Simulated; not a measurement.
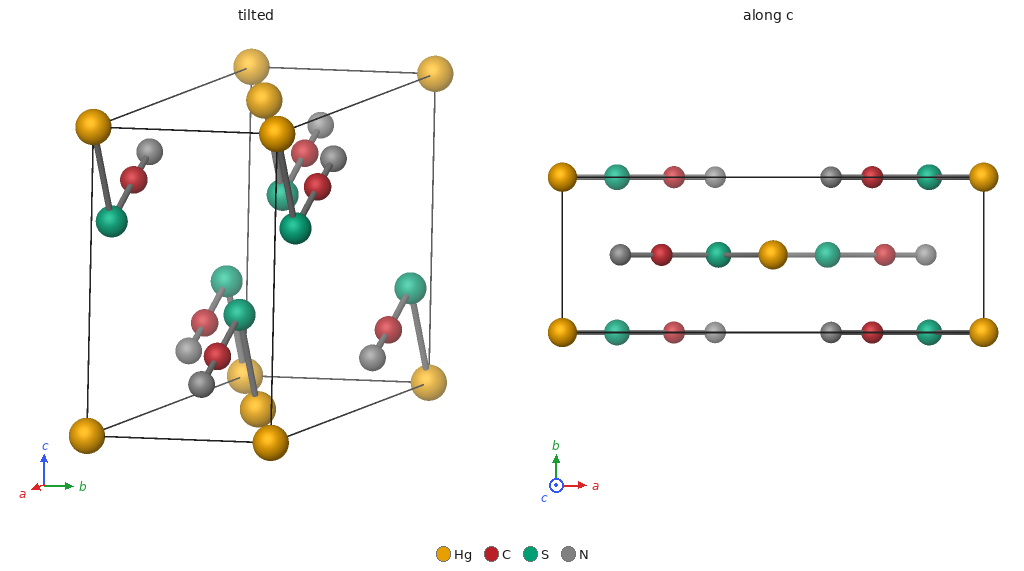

Ball-and-stick drawing of the structure, looking slightly off an axis and along the c axis. The conventional unit cell is drawn as a box.

HgC₂S₂N₂, space group C2/m (No. 12), a = 10.731 Å, b = 3.946 Å, c = 6.335 Å, α = 90.00°, β = 93.95°, γ = 90.00°. Starting structure: a structure as deposited in the Crystallography Open Database. Earlier steps of the study may have refined or changed the cell and positions. It went into a calculation with the program.

This one geometry was computed with an electronic-structure code (DFT, plane waves, PAW) at five levels of theory: r2SCAN, PBE with spin-orbit coupling, PBE0, PBE and HSE06.

Which level gives the highest pressure at this volume, and what does that say about its equilibrium volume?

Highest: PBE with spin-orbit coupling (3.1 GPa) and PBE (3.3 GPa), which points to the largest equilibrium volume. Lowest, with the smallest volume: r2SCAN (0.7 GPa), PBE0 (0.7 GPa) and HSE06 (0.8 GPa). Levels within 0.5 GPa of each other can't be told apart.

How does the band gap change with the level of theory?

PBE with spin-orbit coupling: a gap of 2.27 eV, indirect; PBE: a gap of 2.27 eV, indirect; r2SCAN: a gap of 2.60 eV, indirect; HSE06: a gap of 3.42 eV, indirect; PBE0: a gap of 4.16 eV, indirect.

Collect the results in a table.

| level | cutoff (eV) | k-mesh of the run's cell | gap (eV) | pressure (GPa) |
| --- | --- | --- | --- | --- |
| r2SCAN | 500 | 8×8×4 | 2.60 | 0.7 |
| PBE with spin-orbit coupling | 420 | 8×8×4 | 2.27 | 3.1 |
| PBE0 | 420 | 4×4×2 | 4.16 | 0.7 |
| PBE | 420 | 8×8×4 | 2.27 | 3.3 |
| HSE06 | 420 | 4×4×2 | 3.42 | 0.8 |

Gaps are taken on the k-mesh or band path of each run.

Cost: 5 timed runs behind this (inputs of 7 atoms) needed 8.1 to 95 s of wall time each (median 54 s), on 2 threads of AMD EPYC 7R13 (Zen 3), plus one NVIDIA H100 GPU for 3 of the runs. For example: PBE band structure, 8.1 s on 2 threads; r2SCAN single point, 14 s on 2 threads; PBE0 single point, 54 s on one NVIDIA H100 GPU, with 2 threads; HSE06 single point, 95 s on one NVIDIA H100 GPU, with 2 threads. Each time covers all that its run computed. The hosts were shared with other jobs. The program was a development build.
